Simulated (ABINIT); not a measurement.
# Optical-spectrum calculation of BaTiO3 (part 2 of 2)

The same run, continued: BaTiO3 (P4mm, 5 atoms in the cell); Kohn-Sham DFT of a periodic cell, PBE, PseudoDojo NC SR PBE v0.5 stringent, no spin polarisation (ABINIT 10.8.3); cutoff 1142.88 eV, 8×8×8 k-mesh, fixed occupations. The structure derives from an entry of the Crystallography Open Database.

**Output, continued**
```
 Mean square residual over all n,k,spin=   12.577E-18; max=  59.182E-18
 reduced coordinates (array xred) for    5 atoms
       0.000000000000      0.000000000000      0.000000000000
       0.500000000000      0.500000000000      0.490000000000
       0.000000000000      0.500000000000      0.517000000000
       0.500000000000      0.000000000000      0.517000000000
       0.500000000000      0.500000000000      0.019000000000
 rms dE/dt=  1.4155E-02; max dE/dt=  2.0460E-02; dE/dt below (all hartree)
    1       0.000000000000      0.000000000000     -0.005783983633
    2       0.000000000000      0.000000000000      0.020459705356
    3       0.000000000000      0.000000000000      0.015342948217
    4       0.000000000000      0.000000000000      0.015342948217
    5       0.000000000000      0.000000000000     -0.045636438828

 cartesian coordinates (angstrom) at end:
    1      0.00000000000000     0.00000000000000     0.00000000000000
    2      1.99989999864902     1.99989999864902     1.96881999865231
    3      0.00000000000000     1.99989999864902     2.07730599857805
    4      1.99989999864902     0.00000000000000     2.07730599857805
    5      1.99989999864902     1.99989999864902     0.07634199994774

 cartesian forces (hartree/bohr) at end:
    1     -0.00000000000000    -0.00000000000000     0.00075452129410
    2     -0.00000000000000    -0.00000000000000    -0.00270181572513
    3     -0.00000000000000    -0.00000000000000    -0.00202793039118
    4     -0.00000000000000    -0.00000000000000    -0.00202793039118
    5     -0.00000000000000    -0.00000000000000     0.00600315521339
 frms,max,avg= 1.8642601E-03 6.0031552E-03   0.000E+00  0.000E+00  7.239E-06 h/b

 cartesian forces (eV/Angstrom) at end:
    1     -0.00000000000000    -0.00000000000000     0.03879904492368
    2     -0.00000000000000    -0.00000000000000    -0.13893295062038
    3     -0.00000000000000    -0.00000000000000    -0.10428037348318
    4     -0.00000000000000    -0.00000000000000    -0.10428037348318
    5     -0.00000000000000    -0.00000000000000     0.30869465266306
 frms,max,avg= 9.5864109E-02 3.0869465E-01   0.000E+00  0.000E+00  3.722E-04 e/A
 length scales=  7.558526553300  7.558526553300  7.592919568700 bohr
              =  3.999799997298  3.999799997298  4.017999997250 angstroms
 Fermi (or HOMO) energy (hartree) =   0.24755   Average Vxc (hartree)=  -0.42012
 Eigenvalues (hartree) for nkpt=  40  k points:
 kpt#   1, nband= 20, wtk=  0.01563, kpt=  0.0625  0.0625  0.0625 (reduced coord)
  -1.82686   -0.95459   -0.95350   -0.95349   -0.65684   -0.36828   -0.34453   -0.34242
  -0.11256   -0.11249   -0.11003    0.15994    0.16380    0.16414    0.19833    0.19891
   0.20835    0.22927    0.23852    0.23916
 prteigrs : prtvol=0 or 1, do not print more k-points.

--- !EnergyTerms
iteration_state     : {dtset: 1, }
comment             : Components of total free energy in Hartree
kinetic             :  6.32342662443523E+01
hartree             :  2.98850178606277E+01
xc                  : -2.80540655481909E+01
Ewald energy        : -1.03499980227469E+02
psp_core            :  5.19715367369358E+00
local_psp           : -1.00951265129016E+02
non_local_psp       : -3.24017211437006E+00
total_energy        : -1.37429045240373E+02
total_energy_eV     : -3.73963483145218E+03
band_energy         : -1.03245446469269E+01
...

 Cartesian components of stress tensor (hartree/bohr^3)
  sigma(1 1)= -5.66120489E-05  sigma(3 2)=  0.00000000E+00
  sigma(2 2)= -5.66120489E-05  sigma(3 1)=  0.00000000E+00
  sigma(3 3)= -8.62191679E-05  sigma(2 1)=  0.00000000E+00

-Cartesian components of stress tensor (GPa)         [Pressure=  1.9559E+00 GPa]
- sigma(1 1)= -1.66558398E+00  sigma(3 2)=  0.00000000E+00
- sigma(2 2)= -1.66558398E+00  sigma(3 1)=  0.00000000E+00
- sigma(3 3)= -2.53665550E+00  sigma(2 1)=  0.00000000E+00

================================================================================
== DATASET  2 ==================================================================

--- !DatasetInfo
iteration_state: {dtset: 2, }
dimensions: {natom: 5, nkpt: 40, mband: 30, nsppol: 1, nspinor: 1, nspden: 1, mpw: 5664, }
cutoff_energies: {ecut:  42.0, pawecutdg:  -1.0, }
electrons: {nelect:   4.00000000E+01, charge:   0.00000000E+00, occopt:   1.00000000E+00, tsmear:   1.00000000E-02, }
meta: {optdriver: 0, ionmov: 0, optcell: 0, iscf: -2, paral_kgb: 0, }
...

 mkfilename : getden/=0, take file _DEN from output of DATASET   1.

 Exchange-correlation functional for the present dataset will be:
  GGA: Perdew-Burke-Ernzerhof functional - ixc=11
  J.P.Perdew, K.Burke, M.Ernzerhof, PRL 77, 3865 (1996)

 Real(R)+Recip(G) space primitive vectors, cartesian coordinates (Bohr,Bohr^-1):
 R(1)=  7.5585266  0.0000000  0.0000000  G(1)=  0.1323009  0.0000000  0.0000000
 R(2)=  0.0000000  7.5585266  0.0000000  G(2)=  0.0000000  0.1323009  0.0000000
 R(3)=  0.0000000  0.0000000  7.5929196  G(3)=  0.0000000  0.0000000  0.1317016
 Unit cell volume ucvol=  4.3379355E+02 bohr^3
 Angles (23,13,12)=  9.00000000E+01  9.00000000E+01  9.00000000E+01 degrees

 getcut: wavevector=  0.0000  0.0000  0.0000  ngfft=  48  48  48
         ecut(hartree)=     42.000   => boxcut(ratio)=   2.16692
--------------------------------------------------------------------------------

================================================================================
 Non-SCF case, kpt    1 (  0.06250  0.06250  0.06250), residuals and eigenvalues=
  8.60E-13  9.87E-13  3.72E-13  3.95E-13  2.99E-13  5.07E-13  5.63E-13  5.90E-13
  7.75E-13  9.02E-13  8.75E-13  8.00E-13  9.43E-13  4.43E-13  5.24E-13  5.03E-13
  5.82E-13  8.50E-13  5.24E-13  8.13E-13  3.16E-13  8.28E-13  4.72E-13  7.22E-13
  6.43E-13  4.38E-13  9.97E-13  6.34E-10  1.25E-06  1.85E-06
 -1.8269E+00 -9.5459E-01 -9.5350E-01 -9.5349E-01 -6.5684E-01 -3.6828E-01
 -3.4453E-01 -3.4242E-01 -1.1256E-01 -1.1249E-01 -1.1003E-01  1.5994E-01
  1.6380E-01  1.6414E-01  1.9833E-01  1.9891E-01  2.0835E-01  2.2927E-01
  2.3852E-01  2.3916E-01  3.2415E-01  3.3000E-01  3.3061E-01  4.0642E-01
  4.0931E-01  4.4627E-01  4.4857E-01  5.3139E-01  5.7003E-01  5.7052E-01
 prteigrs : prtvol=0 or 1, do not print more k-points.

--- !ResultsGS
iteration_state: {dtset: 2, }
comment   : Summary of ground state results
lattice_vectors:
- [  7.5585266,   0.0000000,   0.0000000, ]
- [  0.0000000,   7.5585266,   0.0000000, ]
- [  0.0000000,   0.0000000,   7.5929196, ]
lattice_lengths: [   7.55853,    7.55853,    7.59292, ]
lattice_angles: [ 90.000,  90.000,  90.000, ] # degrees, (23, 13, 12)
lattice_volume:   4.3379355E+02
convergence: {deltae:  0.000E+00, res2:  0.000E+00, residm:  9.992E-13, diffor:  0.000E+00, }
etotal    :  -1.37429045E+02
entropy   :   0.00000000E+00
fermie    :   2.47549786E-01
cartesian_stress_tensor: null
pressure_GPa: null
xred      :
- [  0.0000E+00,   0.0000E+00,   0.0000E+00, Ba]
- [  5.0000E-01,   5.0000E-01,   4.9000E-01, Ti]
- [  0.0000E+00,   5.0000E-01,   5.1700E-01,  O]
- [  5.0000E-01,   0.0000E+00,   5.1700E-01,  O]
- [  5.0000E-01,   5.0000E-01,   1.9000E-02,  O]
cartesian_forces: null
force_length_stats: {min: null, max: null, mean: null, }
...

 Integrated electronic density in atomic spheres:
 ------------------------------------------------
 Atom  Sphere_radius  Integrated_density
    1        2.00000          5.26173791
    2        2.00000          9.39775634
    3        2.00000          6.20784551
    4        2.00000          6.20784551
    5        2.00000          6.21884152
================================================================================

 ----iterations are completed or convergence reached----

 Mean square residual over all n,k,spin=   65.467E-14; max=  99.917E-14
 reduced coordinates (array xred) for    5 atoms
       0.000000000000      0.000000000000      0.000000000000
       0.500000000000      0.500000000000      0.490000000000
       0.000000000000      0.500000000000      0.517000000000
       0.500000000000      0.000000000000      0.517000000000
       0.500000000000      0.500000000000      0.019000000000

 cartesian coordinates (angstrom) at end:
    1      0.00000000000000     0.00000000000000     0.00000000000000
    2      1.99989999864902     1.99989999864902     1.96881999865231
    3      0.00000000000000     1.99989999864902     2.07730599857805
    4      1.99989999864902     0.00000000000000     2.07730599857805
    5      1.99989999864902     1.99989999864902     0.07634199994774
 length scales=  7.558526553300  7.558526553300  7.592919568700 bohr
              =  3.999799997298  3.999799997298  4.017999997250 angstroms
 Eigenvalues (hartree) for nkpt=  40  k points:
 kpt#   1, nband= 30, wtk=  0.01563, kpt=  0.0625  0.0625  0.0625 (reduced coord)
  -1.82686   -0.95459   -0.95350   -0.95349   -0.65684   -0.36828   -0.34453   -0.34242
  -0.11256   -0.11249   -0.11003    0.15994    0.16380    0.16414    0.19833    0.19891
   0.20835    0.22927    0.23852    0.23916    0.32415    0.33000    0.33061    0.40642
   0.40931    0.44627    0.44857    0.53139    0.57003    0.57052
 prteigrs : prtvol=0 or 1, do not print more k-points.

================================================================================
== DATASET  3 ==================================================================

--- !DatasetInfo
iteration_state: {dtset: 3, }
dimensions: {natom: 5, nkpt: 40, mband: 26, nsppol: 1, nspinor: 1, nspden: 1, mpw: 5664, }
cutoff_energies: {ecut:  42.0, pawecutdg:  -1.0, }
electrons: {nelect:   4.00000000E+01, charge:   0.00000000E+00, occopt:   1.00000000E+00, tsmear:   1.00000000E-02, }
meta: {optdriver: 8, wfk_task: 7, }
...

 mkfilename : getwfk/=0, take file _WFK from output of DATASET   2.

 Exchange-correlation functional for the present dataset will be:
  GGA: Perdew-Burke-Ernzerhof functional - ixc=11
  J.P.Perdew, K.Burke, M.Ernzerhof, PRL 77, 3865 (1996)

--------------------------------------------------------------------------------

 Computation of velocity matrix elements (DDK)

 Parameters extracted from the Abinit header:
    ecut:     42.0
    nkpt:    512
    mband:   30
    nsppol:  1
    nspinor: 1
    useylm:  0
    inclvkb: 2
    bmin: 1, bmax: 30
    Computing diagonal and off-diagonal matrix elements
    Between band index bmin: 1, bmax: 30

== END DATASET(S) ==============================================================
================================================================================

 -outvars: echo values of variables after computation  --------
            acell      7.5585265533E+00  7.5585265533E+00  7.5929195687E+00 Bohr
           etotal1    -1.3742904524E+02
           etotal3     0.0000000000E+00
            fcart1    -0.0000000000E+00 -0.0000000000E+00  7.5452129410E-04
                      -0.0000000000E+00 -0.0000000000E+00 -2.7018157251E-03
                      -0.0000000000E+00 -0.0000000000E+00 -2.0279303912E-03
                      -0.0000000000E+00 -0.0000000000E+00 -2.0279303912E-03
                      -0.0000000000E+00 -0.0000000000E+00  6.0031552134E-03
            fcart3     0.0000000000E+00  0.0000000000E+00  0.0000000000E+00
                       0.0000000000E+00  0.0000000000E+00  0.0000000000E+00
                       0.0000000000E+00  0.0000000000E+00  0.0000000000E+00
                       0.0000000000E+00  0.0000000000E+00  0.0000000000E+00
                       0.0000000000E+00  0.0000000000E+00  0.0000000000E+00
           strten1    -5.6612048927E-05 -5.6612048927E-05 -8.6219167945E-05
                       0.0000000000E+00  0.0000000000E+00  0.0000000000E+00
           strten3     0.0000000000E+00  0.0000000000E+00  0.0000000000E+00
                       0.0000000000E+00  0.0000000000E+00  0.0000000000E+00
           xangst      0.0000000000E+00  0.0000000000E+00  0.0000000000E+00
                       1.9998999986E+00  1.9998999986E+00  1.9688199987E+00
                       0.0000000000E+00  1.9998999986E+00  2.0773059986E+00
                       1.9998999986E+00  0.0000000000E+00  2.0773059986E+00
                       1.9998999986E+00  1.9998999986E+00  7.6341999948E-02
             xred      0.0000000000E+00  0.0000000000E+00  0.0000000000E+00
                       5.0000000000E-01  5.0000000000E-01  4.9000000000E-01
                       0.0000000000E+00  5.0000000000E-01  5.1700000000E-01
                       5.0000000000E-01  0.0000000000E+00  5.1700000000E-01
                       5.0000000000E-01  5.0000000000E-01  1.9000000000E-02
 Calculation completed.
```

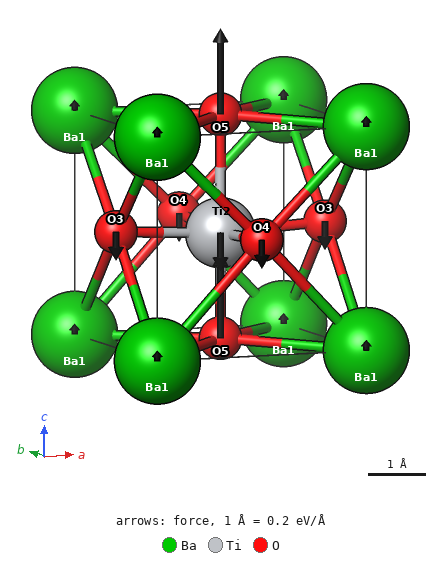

Figure 1. Forces on the atoms as black arrows (ball-and-stick view of the cell of the calculation, seen slightly off an axis; atoms are numbered from 1 in the order of the input). The largest act on O5 (0.31 eV/Å); Ti2 (0.14 eV/Å); O3, O4 (0.10 eV/Å). The geometry is not a stationary point of this energy.

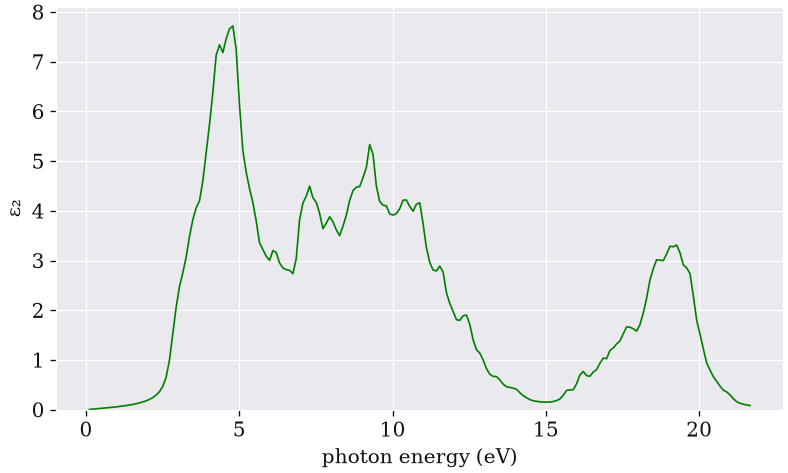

Figure 2. Imaginary part of the dielectric function (first component that the program prints). The highest peak, 7.7, lies at 4.79 eV.

This output came from the following input.

**The input**
```
# Datasets
ndtset 3

# Pseudopotentials
pp_dirpath "./"
pseudos "Ba.upf, Ti.upf, O.upf"

# Structure
acell 7.5585265533 7.5585265533 7.5929195687
rprim
     1.0000000000     0.0000000000     0.0000000000
     0.0000000000     1.0000000000     0.0000000000
     0.0000000000     0.0000000000     1.0000000000
ntypat 3
znucl 56 22 8
natom 5
typat 1 2 3 3 3
xred
            0.0            0.0            0.0
            1/2            1/2   0.4900000000
            0.0            1/2   0.5170000000
            1/2            0.0   0.5170000000
            1/2            1/2   0.0190000000

# Plane-wave basis
ecut 42.0

# k points
ngkpt 8 8 8
nshiftk 1
shiftk 0.5 0.5 0.5
istwfk *1

# Exchange and correlation
ixc 11

# Bands and occupations
occopt 1

# SCF cycle
nstep 80
diemac 6.0

# Output
iomode 3
prteig 0
prtebands 0

# Dataset 1: ground state
nband1 20
tolvrs1 1.0e-12
prtden1 1
prtwf1 0
kptopt1 1

# Dataset 2: empty bands at fixed density
iscf2 -2
getden2 1
nband2 30
nbdbuf2 4
tolwfr2 1.0e-12
nstep2 120
prtden2 0
kptopt2 1

# Dataset 3: wave functions and velocity matrix elements in the full zone
optdriver3 8
wfk_task3 "wfk_optics_fullbz"
getwfk3 2
nband3 26
kptopt3 1
prtevk3 1
inclvkb3 2
```

**File optic.abi**
```
&FILES
 ddkfile_1 = 'runo_DS3_1_EVK.nc',
 ddkfile_2 = 'runo_DS3_2_EVK.nc',
 ddkfile_3 = 'runo_DS3_3_EVK.nc',
 wfkfile = 'runo_DS3_WFK.nc'
/
&PARAMETERS
 broadening = 0.005512,
 domega = 0.002,
 maxomega = 0.8,
 scissor = 0.018375,
 tolerance = 0.002
/
&COMPUTATIONS
 num_lin_comp = 2,
 lin_comp = 11,33,
 num_nonlin_comp = 2,
 nonlin_comp = 333,311
/
```

Launched with:
```bash
mpirun --bind-to none -np 4 abinit run.abi > log 2>&1
optic optic.abi > optic.log 2>&1
```

**Key numbers**

- outcome: converged
- space group (tolerance 0.01 Å): P4mm (99)
- electrons treated: 40
- free energy: −3739.6348 eV
- Fermi energy: 6.736 eV
- pressure: 1.96 GPa
- largest force (length of the vector): 0.309 eV/Å
- hardware: 4 threads of Arm Neoverse V1, 24 GiB of memory available, shared host

**Notes**

Further notes kept with the run: Slow version without MPI-IO support. Processors send data to master. Points of doubt noted for this run: second order with scissor.
